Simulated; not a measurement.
System: InGaP₂, space group R3m (No. 160).

Structure:
```xyz
12
Lattice="2.0274 -3.5115 0.0000 2.0274 -1.1705 -6.6343 10.1369 3.5115 0.0000" Properties=species:S:1:pos:R:3 pbc="T T T"
In    3.0076   -2.7037   -3.3123
In    5.0350    0.8078   -3.3123
In    9.0897    0.8078   -3.3123
Ga   11.1171    1.9783   -6.6300
Ga    5.0350   -1.5332   -6.6300
Ga    9.0897   -1.5332   -6.6300
P    11.1171    1.9783   -4.2544
P     5.0350   -1.5332   -4.2544
P     9.0897   -1.5332   -4.2544
P     3.0076   -2.7037   -0.7306
P     5.0350    0.8078   -0.7306
P     9.0897    0.8078   -0.7306
```

Computed with an electronic-structure code: rigid opening of a crystal across a plane by lengthening cell vector c along the normal, one cut a cell, unrelaxed, by plane-wave density functional theory with PAW datasets, free energies less that of the undisturbed cell; scalar-relativistic. Level: LDA, no spin polarisation.

```tsv
setting	value
wave cutoff	420 eV
k mesh	9×5×4
occupations	Gaussian
smearing width	0.03 eV
k shift	(0, 0, 0) (mesh steps)
start	as given
height of the cut	0 (fraction of cell vector c)
```

Describe the result: the separation energy and traction against opening. The opening takes the values −0.30, −0.15, 0.00, 0.25, 0.50, 0.75, 1.00, 1.50, 2.00, 3.00, 4.50, 6.00 Å.

The energy levels off at about 3290 mJ/m², the work of separating the two rigid halves, or 1640 mJ/m² for each new face on average. The energy falls towards negative values, so the start isn't a stationary minimum along this path. The separation energy is 150.8 mJ/m² at opening −0.30 Å and 3285.3 mJ/m² at 6.00 Å; the lowest computed point is at opening −0.15 Å (−2.4 mJ/m²), in a single well. The traction goes from −16.45 GPa at opening −0.30 Å to 0.02 GPa at 6.00 Å, not monotonically, with a high of 19.83 GPa at 0.75 Å.

```csv
opening (Å),separation energy (mJ/m²),traction (GPa)
-0.30,150.8,-16.45
-0.15,-2.4,-4.53
0.00,0.0,4.41
0.25,244.2,14.17
0.50,666.1,18.90
0.75,1158.0,19.83
1.00,1639.8,18.20
1.50,2399.5,12.13
2.00,2845.9,6.26
3.00,3184.8,1.51
4.50,3274.5,0.17
6.00,3285.3,0.02
```

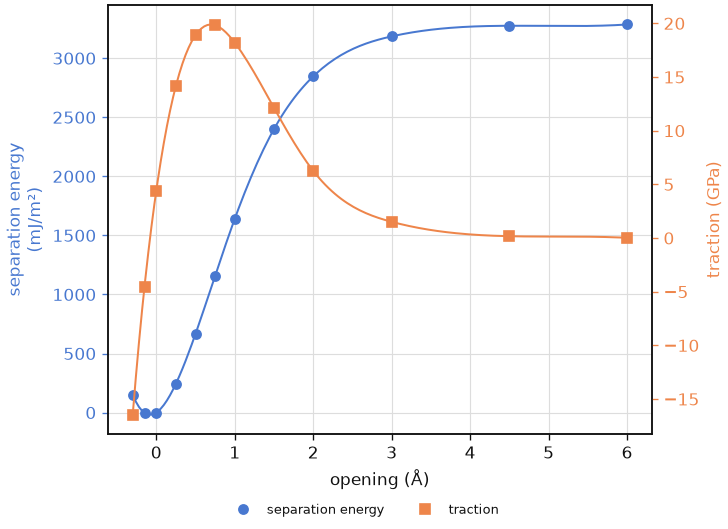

Keep in mind: gap closes along the scan on a mesh chosen for the insulator; narrow smearing for a metal; odd k mesh can miss points on the zone edge; reference crystal is not relaxed.

Timing: 12 of the runs behind this (LDA single point; inputs of 12 atoms) needed 39 to 91 s of wall time each (median 53 s), on 2 threads of Intel Xeon 6975P-C (Granite Rapids). Launch command: `dft run input.yaml --threads 2 --pin off --max-ram 5120MiB --backend cpu --events-out ev --progress --plain --runs-dir out`. The hosts were shared with other jobs. The program was a development build.
